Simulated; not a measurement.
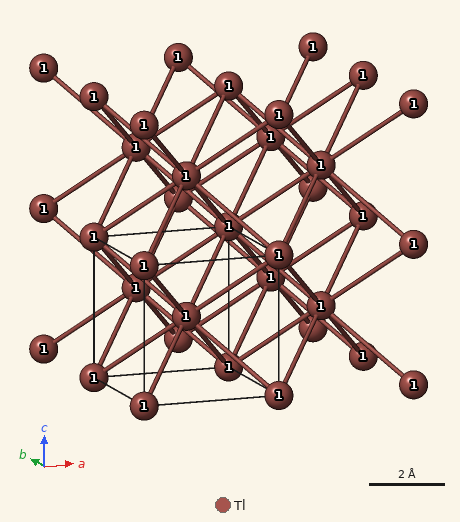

This is a symmetric starting cell of Tl. A ball-and-stick model of the conventional cell (2 times the calculation's cell), repeated 2 × 2 × 2 with one cell outlined, seen slightly off an axis. Lengths and directions refer to the drawn axes.

Computed with DFT PBE, scalar-relativistic, plane waves, PAW. (plane-wave cutoff 420 eV; k-point mesh 16 × 16 × 16; occupations gaussian; smearing width 0.1 eV; no spin polarisation)

Change: All lengths are scaled by +1.6 % (volume +4.9 %), the atoms keeping their fractional coordinates. No relaxation follows. The starting cell wasn't computed here and needn't be at equilibrium, so the pressure needn't be due to the change alone.

Input
```yaml
crystal:
  lattice:
    - [-1.972056, 1.972056, 1.972056]
    - [1.972056, -1.972056, 1.972056]
    - [1.972056, 1.972056, -1.972056]
  atoms:
    - { symbol: Tl, position: [0.0, 0.0, 0.0] }
basis:
  ecutwfc: 420
kpoints:
  mp_grid: { grid: [16, 16, 16] }
hamiltonian:
  xc: pbe
scf:
  occupations: { method: gaussian, width: 0.1 }
output:
  forces: true
  stress: true
  eigenvalues: true
```

Q: What is the effect?

A: The pressure is 0.6 GPa (not all of it need come from the change, since the unchanged cell can be under pressure at this level too). All forces vanish by symmetry. Some distances before and after: Tl–Tl 3.362 → 3.416 Å. The space group stays Im-3m (No. 229).

Drawn alike, the variant:

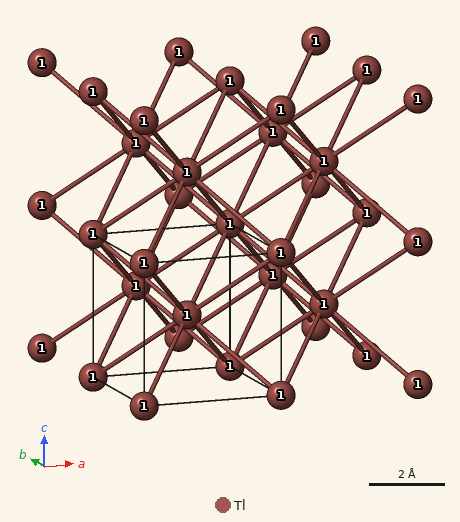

The PBE single point behind this took 1.9 s of wall time on one thread (processor not recorded). The program was a development build.
